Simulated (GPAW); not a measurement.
# ZrN (Fm-3m) in GPAW: convergence with plane-wave cutoff (eV)

Aim: find how far plane-wave cutoff (eV) must go before the results for ZrN settle, at r2SCAN. This setting moves, with any that are tied to it; all else stays.

Program: GPAW 26.7.0. These are calculated values, not measurements. Logs are shortened: lines on timing, memory, paths and dates and some standing lists are left out, and cuts for length are marked. The log counts tension as positive stress, the text compression.

### 1 The crystal as given

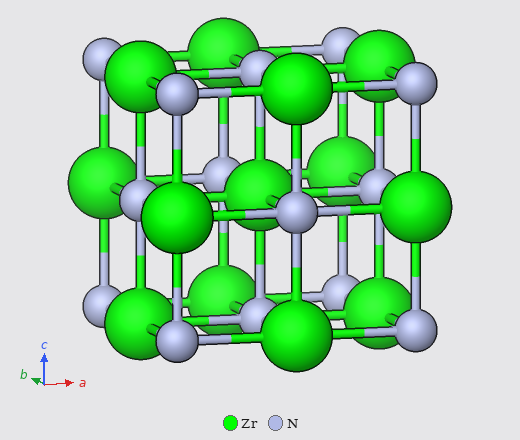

The structure, seen slightly off an axis (zirconium green, nitrogen light blue).

### 2 With plane-wave cutoff (eV) 300

Contents of run.py:

```python
from ase import Atoms
from ase.dft.bandgap import bandgap
from ase.io import write
from ase.units import GPa
from gpaw import GPAW, PW

atoms = Atoms(['Zr', 'N'],
              cell=[[0.0, 2.3, 2.3],
                    [2.3, 0.0, 2.3],
                    [2.3, 2.3, 0.0]],
              scaled_positions=[[0.5, 0.5, 0.5],
                                [0.0, 0.0, 0.0]],
              pbc=True)

calc = GPAW(mode=PW(300),
            xc='MGGA_X_R2SCAN+MGGA_C_R2SCAN',
            kpts={'size': (10, 10, 10), 'gamma': True},
            occupations={'name': 'fermi-dirac', 'width': 0.05},
            nbands=19,
            convergence={'density': 1e-05, 'energy': 1e-05},
            maxiter=100,
            txt='gpaw.txt')
atoms.calc = calc
energy = atoms.get_potential_energy()
forces = atoms.get_forces()
stress = atoms.get_stress()
calc.write('gs.gpw')
write('result.traj', atoms)
print(f'Energy: {energy:.6f} eV')
print('Forces (eV/A):')
print(forces.round(4))
print('Stress (GPa):', (stress / GPa).round(3))
print('Fermi level:', round(calc.get_fermi_level(), 4), 'eV')
print(f'Gap: {bandgap(calc)[0]:.4f} eV, direct: {bandgap(calc, direct=True)[0]:.4f} eV')
```

Potentials or basis: GPAW PAW data sets (gpaw-data 1.2.1), pw.

Launch:

```console
$ OMP_NUM_THREADS=1 python run.py
```

gpaw.txt:

```text
__  _  _
 | _ |_)|_||  |
 |__||  | ||/\| - 26.7.0

Input parameters:
  mode=PW(ecut=300.0),
  convergence={'density': 1e-05, 'energy': 1e-05},
  kpts=MonkhorstPack(size=(10, 10, 10), gamma=True),
  maxiter=100,
  nbands=19,
  occupations=Occupations(name='fermi-dirac', width=0.05),
  xc=XC(name='MGGA_X_R2SCAN+MGGA_C_R2SCAN')

Diagonalizing LCAO Hamiltonian
Converting LCAO to pw mode

              Zr

       N

Atoms  # Å, Bohr magnetons
|   | symbol |        x |        y |        z |    initial magnetic moments |
|---|--------|----------|----------|----------|-----------------------------|
| 0 |     Zr | 2.300000 | 2.300000 | 2.300000 | ( 0.0000,  0.0000,  0.0000) |
| 1 |      N | 0.000000 | 0.000000 | 0.000000 | ( 0.0000,  0.0000,  0.0000) |

Unit cell  # Å
| periodic |        x |        y |        z |  lengths |    angles |
|----------|----------|----------|----------|----------|-----------|
|      yes | 0.000000 | 2.300000 | 2.300000 | 3.252691 | 60.000000 |
|      yes | 2.300000 | 0.000000 | 2.300000 | 3.252691 | 60.000000 |
|      yes | 2.300000 | 2.300000 | 0.000000 | 3.252691 | 60.000000 |

Number of symmetries: 48
Symmetry operations  # r_c * U_cc + t_c -> r_c
|    | kind |            matrix            |
|----|------|------------------------------|
|  0 |  σ   |  1, 0, 0,  1, 0,-1,  1,-1, 0 |
|  1 |  C2  |  1, 0, 0,  1,-1, 0,  1, 0,-1 |
|  2 |  E   |  1, 0, 0,  0, 1, 0,  0, 0, 1 |
|  3 |  σ   |  1, 0, 0,  0, 0, 1,  0, 1, 0 |
|  4 |  C4  |  1, 0,-1,  1, 0, 0,  1,-1, 0 |
|  5 |  S6  |  1, 0,-1,  1,-1, 0,  1, 0, 0 |
|  6 |  σ   |  1, 0,-1,  0, 1,-1,  0, 0,-1 |
|  7 |  C3  |  1, 0,-1,  0, 0,-1,  0, 1,-1 |
|  8 |  S6  |  1,-1, 0,  1, 0, 0,  1, 0,-1 |
|  9 |  C4  |  1,-1, 0,  1, 0,-1,  1, 0, 0 |
| 10 |  C3  |  1,-1, 0,  0,-1, 1,  0,-1, 0 |
| 11 |  σ   |  1,-1, 0,  0,-1, 0,  0,-1, 1 |
| 12 |  σ   |  0, 1, 0,  1, 0, 0,  0, 0, 1 |
| 13 |  C4  |  0, 1, 0,  0, 1,-1, -1, 1, 0 |
| 14 |  C3  |  0, 1, 0,  0, 0, 1,  1, 0, 0 |
| 15 |  S6  |  0, 1, 0, -1, 1, 0,  0, 1,-1 |
| 16 |  C2  |  0, 1,-1,  1, 0,-1,  0, 0,-1 |
| 17 |  σ   |  0, 1,-1,  0, 1, 0, -1, 1, 0 |
| 18 |  S4  |  0, 1,-1,  0, 0,-1,  1, 0,-1 |
| 19 |  C4  |  0, 1,-1, -1, 1, 0,  0, 1, 0 |
| 20 |  C3  |  0, 0, 1,  1, 0, 0,  0, 1, 0 |
| 21 |  σ   |  0, 0, 1,  0, 1, 0,  1, 0, 0 |
[... 140 lines left out ...]
  Fourier metric: weight=20.0, sigma=0.015

occupation numbers:
  Fermi-Dirac:
    width: 0.0500  # eV

poisson solver:
  ecut: 2400.0  # eV

xc functional:
  name: MGGA_X_R2SCAN+MGGA_C_R2SCAN with 2 nearest neighbor stencil

convergence criteria:
- Maximum integral of absolute [dens]ity change: 1e-05 electrons / valence electron
- Maximum [total energy] change in last 3 cyles: 1e-05 eV / valence electron
- Maximum integral of absolute [eigenst]ate change: 4e-08 eV^2 / valence electron
maximum number of iterations: 100

SCF iterations
|iter     | |      energy | eigst |  dens |
|---------|-|-------------|-------|-------|
|iter:   1| |  -32.930553 | -0.13 |       |
|iter:   2| |  -27.069217 | -1.62 | -1.00 |
|iter:   3| |  -27.112363 | -0.97 | -1.03 |
|iter:   4| |  -26.632229 | -1.32 | -1.23 |
|iter:   5| |  -26.634497 | -3.04 | -1.67 |
|iter:   6| |  -26.635505 | -4.14 | -2.51 |
|iter:   7| |  -26.635660 | -4.89 | -3.14 |
|iter:   8| |  -26.635685 | -5.93 | -3.66 |
|iter:   9| |  -26.635685c| -7.87c| -4.45 |
|iter:  10| |  -26.635686c| -7.76c| -5.07c|

Converged in 10 steps
Energy contributions relative to reference atoms: (reference = -99375.292739)

Energy contributions:
  Kinetic:          -8.839994
  Coulomb:          10.546754
  Zero:              0.222715
  External:          0.000000
  Xc:              -28.562573
  Entropy:          -0.005177
  Spinorbit:         0.000000
  ----------------------------
  Free energy:     -26.638274
  Extrapolated:    -26.635686

dipole moment: (-11.614853, -11.614853, -11.614853)  # |e|*Ang

Fermi level: 13.259
Eigenvalues  # (at kpt = [0.000, 0.000, 0.000])
| band index |      eig [eV] | occ [0-2] |
|------------|---------------|-----------|
|          0 |       -38.301 |     2.000 |
|        ... |               |           |
|          3 |       -15.246 |     2.000 |
|          4 |        -5.274 |     2.000 |
|          5 |        10.359 |     2.000 |
|          6 |        10.359 |     2.000 |
|          7 |        10.363 |     2.000 |
|          8 |        12.754 |     2.000 |
[... 8 lines left out ...]
|         17 |        35.905 |     0.000 |
|         18 |        39.138 |     0.000 |

No gap
No difference between direct/indirect transitions

Forces  # eV/Ang
|        x |       y |       z |
|----------|---------|---------|
|  0.00000 | 0.00000 | 0.00000 |  # Zr   0
| -0.00000 | 0.00000 | 0.00000 |  # N    1

Stress tensor  # eV/Ang^3
|        x |         y |         z |
|----------|-----------|-----------|
| 0.391694 |  0.000000 |  0.000000 |
| 0.000000 |  0.391694 | -0.000000 |
| 0.000000 | -0.000000 |  0.391694 |

# Writing to gs.gpw (mode='')
```

Run time: 21 s. Hardware: 1 thread of Arm Neoverse V1, shared host; peak memory 0.23 GiB.

What came out:

| Quantity | Value |
| --- | --- |
| Free energy | -26.6383 eV |
| Pressure | -62.8 GPa |
| Band gap on the k mesh | none (metal or under the smearing width) |

### 3 With plane-wave cutoff (eV) 350

Edit run.py of step 2 so:

```diff
@@ -14,3 +14,3 @@
 
-calc = GPAW(mode=PW(300),
+calc = GPAW(mode=PW(350),
             xc='MGGA_X_R2SCAN+MGGA_C_R2SCAN',
```

Potentials or basis: GPAW PAW data sets (gpaw-data 1.2.1), pw.

Launch:

```console
$ OMP_NUM_THREADS=1 python run.py
```

It took 24 s on 1 thread of Arm Neoverse V1, shared host; peak memory 0.24 GiB.

What came out:

```yaml
Free_energy: -28.6334 eV
Pressure: -50.3 GPa
Band_gap_on_the_k_mesh: none (metal or under the smearing width)
```

### 4 With plane-wave cutoff (eV) 400

Edit run.py of step 3 so:

```diff
@@ -14,3 +14,3 @@
 
-calc = GPAW(mode=PW(350),
+calc = GPAW(mode=PW(400),
             xc='MGGA_X_R2SCAN+MGGA_C_R2SCAN',
```

Launch:

```console
$ OMP_NUM_THREADS=1 python run.py
```

Run time: 24 s. Hardware: 1 thread of Arm Neoverse V1, shared host; peak memory 0.24 GiB.

What came out:

```yaml
Free_energy: -29.9766 eV
Pressure: -36.8 GPa
Band_gap_on_the_k_mesh: none (metal or under the smearing width)
```

### 5 With plane-wave cutoff (eV) 500

Edit run.py of step 4 so:

```diff
@@ -14,3 +14,3 @@
 
-calc = GPAW(mode=PW(400),
+calc = GPAW(mode=PW(500),
             xc='MGGA_X_R2SCAN+MGGA_C_R2SCAN',
```

Launch:

```console
$ OMP_NUM_THREADS=1 python run.py
```

Run time: 54 s. Hardware: 1 thread of Arm Neoverse V1, shared host; peak memory 0.25 GiB.

What came out:

* Free energy: -31.2229 eV
* Pressure: -18.1 GPa
* Band gap on the k mesh: none (metal or under the smearing width)

### 6 With plane-wave cutoff (eV) 600

Edit run.py of step 5 so:

```diff
@@ -14,3 +14,3 @@
 
-calc = GPAW(mode=PW(500),
+calc = GPAW(mode=PW(600),
             xc='MGGA_X_R2SCAN+MGGA_C_R2SCAN',
```

Potentials or basis: GPAW PAW data sets (gpaw-data 1.2.1), pw.

Launch:

```console
$ OMP_NUM_THREADS=1 python run.py
```

Wall time 43 s (1 thread of Arm Neoverse V1, shared host); peak memory 0.26 GiB.

Results (log left out):

- Free energy: -31.6465 eV
- Pressure: -8.5 GPa
- Band gap on the k mesh: none (metal or under the smearing width)

### 7 With plane-wave cutoff (eV) 700

Edit run.py of step 6 so:

```diff
@@ -14,3 +14,3 @@
 
-calc = GPAW(mode=PW(600),
+calc = GPAW(mode=PW(700),
             xc='MGGA_X_R2SCAN+MGGA_C_R2SCAN',
```

Launch:

```console
$ OMP_NUM_THREADS=1 python run.py
```

It took 45 s on 1 thread of Arm Neoverse V1, shared host; peak memory 0.26 GiB.

It converged, with:

```
Free energy            : -31.7712 eV
Pressure               : -4.7 GPa
Band gap on the k mesh : none (metal or under the smearing width)
```

### 8 With plane-wave cutoff (eV) 800

Edit run.py of step 7 so:

```diff
@@ -14,3 +14,3 @@
 
-calc = GPAW(mode=PW(700),
+calc = GPAW(mode=PW(800),
             xc='MGGA_X_R2SCAN+MGGA_C_R2SCAN',
```

Launch:

```console
$ OMP_NUM_THREADS=1 python run.py
```

It took 1.8 min on 1 thread of Arm Neoverse V1, shared host; peak memory 0.28 GiB.

Results (log left out):

```yaml
Free_energy: -31.8048 eV
Pressure: -3.4 GPa
Band_gap_on_the_k_mesh: none (metal or under the smearing width)
```

### 9 With plane-wave cutoff (eV) 1000

Edit run.py of step 8 so:

```diff
@@ -14,3 +14,3 @@
 
-calc = GPAW(mode=PW(800),
+calc = GPAW(mode=PW(1000),
             xc='MGGA_X_R2SCAN+MGGA_C_R2SCAN',
```

Potentials or basis: GPAW PAW data sets (gpaw-data 1.2.1), pw.

Launch:

```console
$ OMP_NUM_THREADS=1 python run.py
```

Run time: 1.8 min. Hardware: 1 thread of Arm Neoverse V1, shared host; peak memory 0.29 GiB.

Results (log left out):

```
Free energy            : -31.8136 eV
Pressure               : -2.9 GPa
Band gap on the k mesh : none (metal or under the smearing width)
```

### 10 With plane-wave cutoff (eV) 1200

Edit run.py of step 9 so:

```diff
@@ -14,3 +14,3 @@
 
-calc = GPAW(mode=PW(1000),
+calc = GPAW(mode=PW(1200),
             xc='MGGA_X_R2SCAN+MGGA_C_R2SCAN',
```

Launch:

```console
$ OMP_NUM_THREADS=1 python run.py
```

It took 2.6 min on 1 thread of Arm Neoverse V1, shared host; peak memory 0.32 GiB.

Results (log left out):

| Property | Result |
| --- | --- |
| Free energy | -31.8156 eV |
| Pressure | -2.9 GPa |
| Band gap on the k mesh | none (metal or under the smearing width) |

### 11 Result

```
plane-wave cutoff (eV)  energy less the tightest run, at zero smearing (meV/atom)  pressure (GPa)  SCF cycles  CPU time (s)  peak memory (GiB)
                   300                                                    2588.33          -62.76          10            21               0.23
                   350                                                    1590.95          -50.31          10            24               0.24
                   400                                                     919.47          -36.84          10            24               0.24
                   500                                                     296.29          -18.14          11            54               0.25
                   600                                                      84.50           -8.54          11            43               0.26
                   700                                                      22.17           -4.72          11            45               0.26
                   800                                                       5.39           -3.37          11           110               0.28
                  1000                                                       0.99           -2.93          11           110               0.29
                  1200                                                       0.00           -2.91          11           160               0.32
```

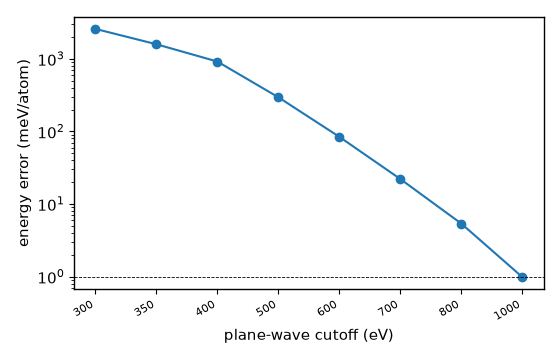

Size of the energy error against the tightest run, which is left out; errors under 0.01 meV/atom are drawn at 0.01, and the dashed line marks 1 meV/atom.

Against the tightest run, the energy stays within 1 meV/atom from 1000 on; the pressure stays within 0.1 GPa from 1000 on. The tightest run that finished is the yardstick and may itself not be fully converged.

Caveats: the PAW data sets were made with another functional, which shifts forces and pressure a little.
